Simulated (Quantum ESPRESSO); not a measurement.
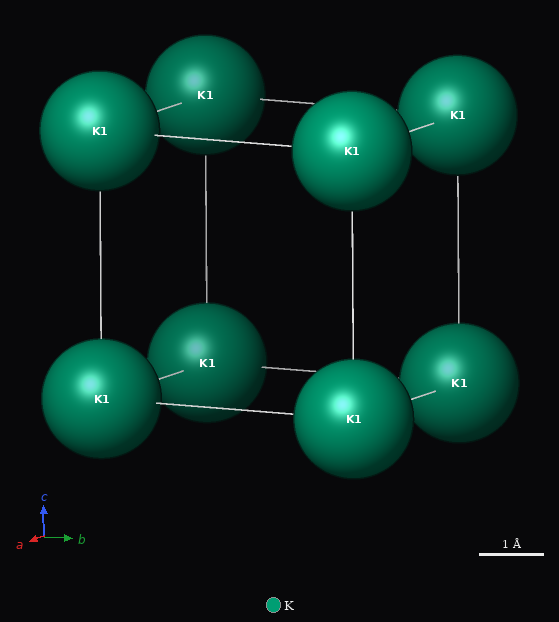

**Figure 1.** The input geometry (spheres-only view of the cell of the calculation, seen slightly off an axis; atoms are numbered from 1 in the order of the input). An atom can appear more than once, as a periodic image.

Run report: K, projected density-of-states run

K (P-1, 1 atom in the cell), computed with Kohn-Sham DFT of a periodic cell, PBEsol, PseudoDojo 0.4.1 SR LDA standard, no spin polarisation (Quantum ESPRESSO 7.5).

The structure derives from a Materials Project entry.

Input
```
&CONTROL
  calculation = 'scf'
  prefix = 'pwscf'
  outdir = './tmp'
  pseudo_dir = './pseudo'
  tprnfor = .true.
  tstress = .true.
  disk_io = 'low'
/
&SYSTEM
  ibrav = 0
  nat = 1
  ntyp = 1
  ecutwfc = 72
  nbnd = 10
  input_dft = 'pbesol'
  occupations = 'smearing'
  smearing = 'gaussian'
  degauss = 0.00367493
/
&ELECTRONS
  conv_thr = 1d-06
  electron_maxstep = 120
  mixing_beta = 0.2
  mixing_ndim = 2
/
ATOMIC_SPECIES
K     39.0983 K.upf
CELL_PARAMETERS angstrom
   4.2332679100    0.0640725300    0.0355096800
   0.0640725300    4.4019314000   -0.0238441600
   0.0355096800   -0.0238441600    4.2961191600
ATOMIC_POSITIONS angstrom
K      0.0000000000    0.0000000000    0.0000000000
K_POINTS automatic
6 6 6 0 0 0
```

File nscf.in
```
&CONTROL
  calculation = 'nscf'
  prefix = 'pwscf'
  outdir = './tmp'
  pseudo_dir = './pseudo'
  disk_io = 'low'
/
&SYSTEM
  ibrav = 0
  nat = 1
  ntyp = 1
  ecutwfc = 72
  nbnd = 10
  input_dft = 'pbesol'
  occupations = 'tetrahedra_opt'
/
&ELECTRONS
  conv_thr = 1d-08
  electron_maxstep = 120
  mixing_beta = 0.2
  mixing_ndim = 2
/
ATOMIC_SPECIES
K     39.0983 K.upf
CELL_PARAMETERS angstrom
   4.2332679100    0.0640725300    0.0355096800
   0.0640725300    4.4019314000   -0.0238441600
   0.0355096800   -0.0238441600    4.2961191600
ATOMIC_POSITIONS angstrom
K      0.0000000000    0.0000000000    0.0000000000
K_POINTS automatic
9 9 9 0 0 0
```

File projwfc.in
```
&PROJWFC
  prefix = 'pwscf'
  outdir = './tmp'
  filpdos = 'p'
  Emin = -14
  Emax = 11
  DeltaE = 0.05
/
```

Machine: 1 thread of AMD EPYC (Zen 3), 16 GiB of memory available, shared host.

Launch command:
```bash
OMP_NUM_THREADS=1 pw.x -in pw.in > pw.out
OMP_NUM_THREADS=1 pw.x -in nscf.in > nscf.out
OMP_NUM_THREADS=1 projwfc.x -in projwfc.in > projwfc.out
```

The program's output
```
This program is part of the open-source Quantum ESPRESSO suite
     for quantum simulation of materials; please cite
         "P. Giannozzi et al., J. Phys.:Condens. Matter 21 395502 (2009);
         "P. Giannozzi et al., J. Phys.:Condens. Matter 29 465901 (2017);
         "P. Giannozzi et al., J. Chem. Phys. 152 154105 (2020);
          URL
     in publications or presentations arising from this work. More details at

     IMPORTANT: XC functional enforced from input :
     Exchange-correlation= PBESOL
                           (   1   4  10   8   0   0   0)
     Any further DFT definition will be discarded
     Please, verify this is what you really want

     Message from routine setup:
     using ibrav=0 with symmetry is DISCOURAGED, use correct ibrav instead

     G-vector sticks info
     --------------------
     sticks:   dense  smooth     PW     G-vecs:    dense   smooth      PW
     Sum        1527    1527    443                44577    44577    6981

     Using Slab Decomposition

     bravais-lattice index     =            0
     lattice parameter (alat)  =       8.0009  a.u.
     unit-cell volume          =     540.0730 (a.u.)^3
     number of atoms/cell      =            1
     number of atomic types    =            1
     number of electrons       =         9.00
     number of Kohn-Sham states=           10
     kinetic-energy cutoff     =      72.0000  Ry
     charge density cutoff     =     288.0000  Ry
     scf convergence threshold =      1.0E-06
     mixing beta               =       0.2000
     number of iterations used =            2  plain     mixing
     Exchange-correlation= PBESOL
                           (   1   4  10   8   0   0   0)

     celldm(1)=   8.000915  celldm(2)=   0.000000  celldm(3)=   0.000000
     celldm(4)=   0.000000  celldm(5)=   0.000000  celldm(6)=   0.000000

     crystal axes: (cart. coord. in units of alat)
               a(1) = (   0.999850   0.015133   0.008387 )
               a(2) = (   0.015133   1.039687  -0.005632 )
               a(3) = (   0.008387  -0.005632   1.014695 )

     reciprocal axes: (cart. coord. in units 2 pi/alat)
               b(1) = (  1.000441 -0.014607 -0.008350 )
               b(2) = ( -0.014607  0.962070  0.005460 )
               b(3) = ( -0.008350  0.005460  0.985617 )

     PseudoPot. # 1 for K  read from file:
     K.upf
     Pseudo is Norm-conserving + core correction, Zval =  9.0
     Generated using ONCVPSP code by D. R. Hamann
     Using radial grid of 2170 points,  6 beta functions with:
                l(1) =   0
                l(2) =   0
                l(3) =   1
                l(4) =   1
                l(5) =   2
                l(6) =   2

     atomic species   valence    mass     pseudopotential
     K                 9.00    39.09830     K ( 1.00)

      2 Sym. Ops., with inversion, found

   Cartesian axes

     site n.     atom                  positions (alat units)
         1        K      tau(   1) = (   0.0000000   0.0000000   0.0000000  )

     number of k points=   112  Gaussian smearing, width (Ry)=  0.0037

     Number of k-points >= 100: set verbosity='high' to print them.

     Dense  grid:    44577 G-vectors     FFT dimensions: (  45,  45,  45)

     Initial potential from superposition of free atoms

     starting charge       8.9839, renormalised to       9.0000
     Starting wfcs are    5 randomized atomic wfcs +    5 random wfcs

     Self-consistent Calculation

     iteration #  1     ecut=    72.00 Ry     beta= 0.20
     Davidson diagonalization with overlap
     ethr =  1.00E-02,  avg # of iterations =  9.6

     Threshold (ethr) on eigenvalues was too large:
     Diagonalizing with lowered threshold

     Davidson diagonalization with overlap
     c_bands:  2 eigenvalues not converged
     c_bands:  1 eigenvalues not converged
     c_bands:  1 eigenvalues not converged
     c_bands:  1 eigenvalues not converged
     c_bands:  1 eigenvalues not converged
     ethr =  1.58E-05,  avg # of iterations = 10.4

     total energy              =     -59.87846834 Ry
     estimated scf accuracy    <       0.00135428 Ry

     iteration #  2     ecut=    72.00 Ry     beta= 0.20
     Davidson diagonalization with overlap
     ethr =  1.50E-05,  avg # of iterations =  1.1

     total energy              =     -59.87844108 Ry
     estimated scf accuracy    <       0.00085534 Ry

     iteration #  3     ecut=    72.00 Ry     beta= 0.20
     Davidson diagonalization with overlap
     ethr =  9.50E-06,  avg # of iterations =  2.1

     total energy              =     -59.87848027 Ry
     estimated scf accuracy    <       0.00002315 Ry

     iteration #  4     ecut=    72.00 Ry     beta= 0.20
     Davidson diagonalization with overlap
     ethr =  2.57E-07,  avg # of iterations =  3.0

     total energy              =     -59.87848403 Ry
     estimated scf accuracy    <       0.00000144 Ry

     iteration #  5     ecut=    72.00 Ry     beta= 0.20
     Davidson diagonalization with overlap
     ethr =  1.60E-08,  avg # of iterations =  2.5

     End of self-consistent calculation

     Number of k-points >= 100: set verbosity='high' to print the bands.

     the Fermi energy is     1.5051 ev

!    total energy              =     -59.87848424 Ry
     estimated scf accuracy    <       0.00000014 Ry
     smearing contrib. (-TS)   =      -0.00014532 Ry
     internal energy E=F+TS    =     -59.87833891 Ry

     The total energy is F=E-TS. E is the sum of the following terms:
     one-electron contribution =     -39.40472434 Ry
     hartree contribution      =      20.12840306 Ry
     xc contribution           =     -12.39005933 Ry
     ewald contribution        =     -28.21195830 Ry

     convergence has been achieved in   5 iterations

     Forces acting on atoms (cartesian axes, Ry/au):

     atom    1 type  1   force =     0.00000000    0.00000000    0.00000000

     Total force =     0.000000     Total SCF correction =     0.000000

     Computing stress (Cartesian axis) and pressure

          total   stress  (Ry/bohr**3)                   (kbar)     P=       -1.62
  -0.00000028   0.00000944   0.00000488           -0.04        1.39        0.72
   0.00000944  -0.00002429  -0.00000299            1.39       -3.57       -0.44
   0.00000488  -0.00000299  -0.00000849            0.72       -0.44       -1.25

=------------------------------------------------------------------------------=
   JOB DONE.
=------------------------------------------------------------------------------=
```

File nscf.out
```
This program is part of the open-source Quantum ESPRESSO suite
     for quantum simulation of materials; please cite
         "P. Giannozzi et al., J. Phys.:Condens. Matter 21 395502 (2009);
         "P. Giannozzi et al., J. Phys.:Condens. Matter 29 465901 (2017);
         "P. Giannozzi et al., J. Chem. Phys. 152 154105 (2020);
          URL
     in publications or presentations arising from this work. More details at

     IMPORTANT: XC functional enforced from input :
     Exchange-correlation= PBESOL
                           (   1   4  10   8   0   0   0)
     Any further DFT definition will be discarded
     Please, verify this is what you really want

     Atomic positions and unit cell read from directory:
     ./tmp/pwscf.save/

     Message from routine setup:
     using ibrav=0 with symmetry is DISCOURAGED, use correct ibrav instead
     [opt_tetra]  Optimized tetrahedron method is used.

     G-vector sticks info
     --------------------
     sticks:   dense  smooth     PW     G-vecs:    dense   smooth      PW
     Sum        1527    1527    439                44577    44577    6847

     Using Slab Decomposition

     bravais-lattice index     =            0
     lattice parameter (alat)  =       8.0009  a.u.
     unit-cell volume          =     540.0730 (a.u.)^3
     number of atoms/cell      =            1
     number of atomic types    =            1
     number of electrons       =         9.00
     number of Kohn-Sham states=           10
     kinetic-energy cutoff     =      72.0000  Ry
     charge density cutoff     =     288.0000  Ry
     Exchange-correlation= PBESOL
                           (   1   4  10   8   0   0   0)

     celldm(1)=   8.000915  celldm(2)=   0.000000  celldm(3)=   0.000000
     celldm(4)=   0.000000  celldm(5)=   0.000000  celldm(6)=   0.000000

     crystal axes: (cart. coord. in units of alat)
               a(1) = (   0.999850   0.015133   0.008387 )
               a(2) = (   0.015133   1.039687  -0.005632 )
               a(3) = (   0.008387  -0.005632   1.014695 )

     reciprocal axes: (cart. coord. in units 2 pi/alat)
               b(1) = (  1.000441 -0.014607 -0.008350 )
               b(2) = ( -0.014607  0.962070  0.005460 )
               b(3) = ( -0.008350  0.005460  0.985617 )

     PseudoPot. # 1 for K  read from file:
     K.upf
     Pseudo is Norm-conserving + core correction, Zval =  9.0
     Generated using ONCVPSP code by D. R. Hamann
     Using radial grid of 2170 points,  6 beta functions with:
                l(1) =   0
                l(2) =   0
                l(3) =   1
                l(4) =   1
                l(5) =   2
                l(6) =   2

     atomic species   valence    mass     pseudopotential
     K                 9.00    39.09830     K ( 1.00)

      2 Sym. Ops., with inversion, found

   Cartesian axes

     site n.     atom                  positions (alat units)
         1        K      tau(   1) = (   0.0000000   0.0000000   0.0000000  )

     number of k points=   365 (tetrahedron method)

     Number of k-points >= 100: set verbosity='high' to print them.

     Dense  grid:    44577 G-vectors     FFT dimensions: (  45,  45,  45)

     The potential is recalculated from file :
     ./tmp/pwscf.save/charge-density

     Starting wfcs are    5 randomized atomic wfcs +    5 random wfcs

     Band Structure Calculation
     Davidson diagonalization with overlap
     c_bands:  2 eigenvalues not converged
     c_bands:  1 eigenvalues not converged
     c_bands:  1 eigenvalues not converged
     c_bands:  1 eigenvalues not converged

     ethr =  1.11E-10,  avg # of iterations = 64.4

     End of band structure calculation

     Number of k-points >= 100: set verbosity='high' to print the bands.

     the Fermi energy is     1.4297 ev
     (compare with:     1.5051 eV, computed in scf)

=------------------------------------------------------------------------------=
   JOB DONE.
=------------------------------------------------------------------------------=
```

File projwfc.out
```
This program is part of the open-source Quantum ESPRESSO suite
     for quantum simulation of materials; please cite
         "P. Giannozzi et al., J. Phys.:Condens. Matter 21 395502 (2009);
         "P. Giannozzi et al., J. Phys.:Condens. Matter 29 465901 (2017);
         "P. Giannozzi et al., J. Chem. Phys. 152 154105 (2020);
          URL
     in publications or presentations arising from this work. More details at

     ./tmp/pwscf.save/

     IMPORTANT: XC functional enforced from input :
     Exchange-correlation= PBESOL
                           (   1   4  10   8   0   0   0)
     Any further DFT definition will be discarded
     Please, verify this is what you really want

     G-vector sticks info
     --------------------
     sticks:   dense  smooth     PW     G-vecs:    dense   smooth      PW
     Sum        1527    1527    439                44577    44577    6847

     Using Slab Decomposition

     Optimized tetrahedron method (read from file)
     [opt_tetra]  Optimized tetrahedron method is used.

     Calling projwave ....

  Problem Sizes
  natomwfc =            5
  nbnd     =           10
  nkstot   =          365
  npwx     =         5595
  nkb      =           18

     Atomic states used for projection
     (read from pseudopotential files):

     state #   1: atom   1 (K  ), wfc  1 (l=0 m= 1)
     state #   2: atom   1 (K  ), wfc  2 (l=1 m= 1)
     state #   3: atom   1 (K  ), wfc  2 (l=1 m= 2)
     state #   4: atom   1 (K  ), wfc  2 (l=1 m= 3)
     state #   5: atom   1 (K  ), wfc  3 (l=0 m= 1)

[... projections at each k point ...]
Lowdin Charges:

     Atom #   1: total charge =   8.9333, s =  2.9376,
     Atom #   1: total charge =   8.9333, p =  5.9957, pz=  1.9986, px=  1.9985, py=  1.9987,
     Spilling Parameter:   0.0074

=------------------------------------------------------------------------------=
   JOB DONE.
=------------------------------------------------------------------------------=
```

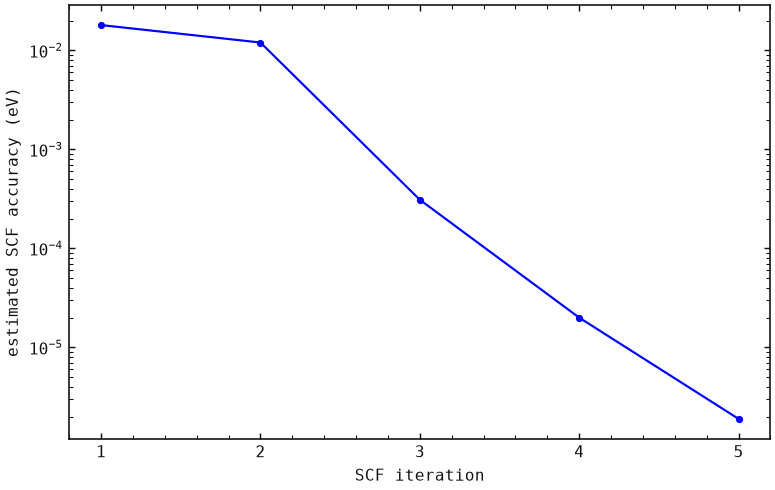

**Figure 2.** Convergence of the self-consistent field: estimated SCF accuracy against the iteration. The field takes 5 iterations in all.

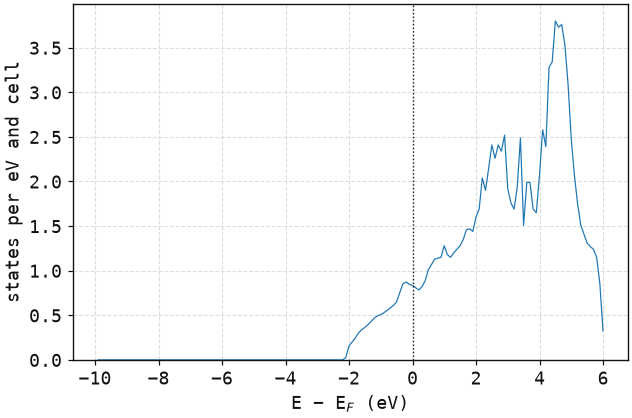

**Figure 3.** Density of states from the levels on the mesh of the run, whose fine structure reflects that mesh, with energies from the Fermi level of the run. At the top of the window the curve may fall because the computed bands end.

Key numbers

| quantity | value |
| --- | --- |
| outcome | converged |
| space group (tolerance 0.01 Å) | P-1 (2) |
| electrons treated | 9 |
| free energy | −814.6883 eV |
| Fermi energy | 1.505 eV |
| gap on the k-point mesh | none (metallic) |
| pressure | −0.16 GPa |
| largest force (length of the vector) | under 0.001 eV/Å |
| wall time | 3.9 min |
| peak memory | 0.35 GiB |

Remarks

Settings chosen away from the usual ones: mixing_ndim set to 2; mixing_beta set to 0.2; conv_thr set to 1e-06. Further notes kept with the run: potentials made for another functional. Notes on the run: eigenvalues not converged. Points of doubt noted for this run: potentials made for another functional.
